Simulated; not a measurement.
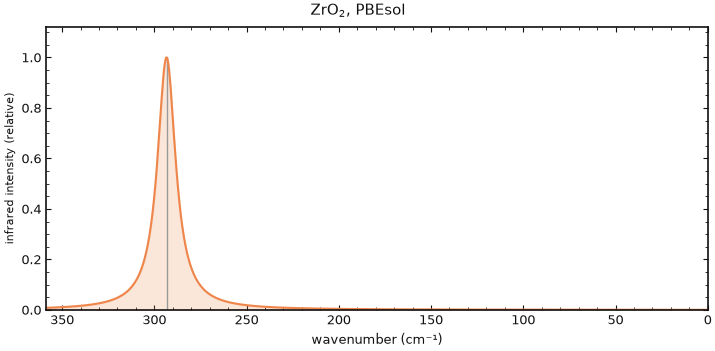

The figure shows the infrared spectrum of the zone-centre phonons for ZrO₂, space group Fm-3m (No. 225). Lines are broadened by Lorentzians of 12 cm⁻¹ full width; the spectrum is scaled to its strongest line. These are zero-field (TO) frequencies; inactive modes don't show.

The given structure:
```xyz
3
Lattice="0.0000 2.4960 2.4960 2.4960 0.0000 2.4960 2.4960 2.4960 0.0000" Properties=species:S:1:pos:R:3 pbc="T T T"
Zr    0.0000    0.0000    0.0000
O     1.2480    1.2480    1.2480
O     3.7440    3.7440    3.7440
```

Method: infrared-active and silent optical phonons at the zone centre of an insulator with atoms at rest in the given cell, intensity summed over the level, zero macroscopic field, imaginary frequencies are negative; PAW. Level: PBEsol, no spin polarisation.

- wave cutoff: 420 eV
- k mesh: 8×8×8
- occupations: fixed
- pressure: 12 GPa

Which are the strongest infrared lines?

The strongest infrared line is at 293.4 cm⁻¹, the only infrared-active level.

Run time: the PBEsol phonon run behind this took 23 s of wall time on one thread of Arm Neoverse V2, with a peak memory of 0.48 GiB. Command: `dft run input.yaml --threads 1 --pin off --max-ram 3072MiB --backend cpu --events-out ev --progress --plain --runs-dir out`. The host was shared, and the program was a development build.
